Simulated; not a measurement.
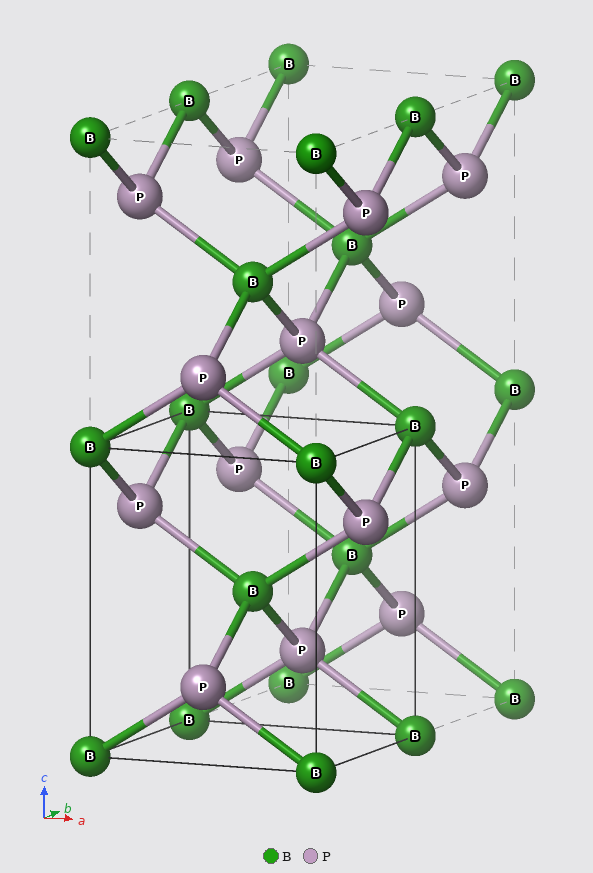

The figure gives a ball-and-stick picture of the atoms, viewed from a general direction. One conventional unit cell is drawn solid; the view covers 1×2×2 cells.

The structure is one of BP. Space group: I-4m2 (No. 119). Lattice: body-centred tetragonal. Cell content: 2 B, 2 P, that is 2 formula units. The coordination shell of B holds four P in a tetrahedral arrangement. About every P there are four B in a tetrahedral arrangement. The bonds build a three-dimensional framework.

The initial geometry was a structure as deposited in the Crystallography Open Database. The cell was then strained or its atoms displaced on purpose. A calculation with the program used it as input.

At this level of theory the run's own cell isn't at rest (stretched, at -22 GPa), so its distances can differ from those at equilibrium, the more so the softer the solid.

Run time: the PBE single point behind this (2 atoms in its input) took 6.8 s (wall time) on one thread of Intel Xeon at 2.5 GHz (Skylake/Cascade Lake), with a peak memory of 0.34 GiB. The host was shared with other jobs. The program was a development build.
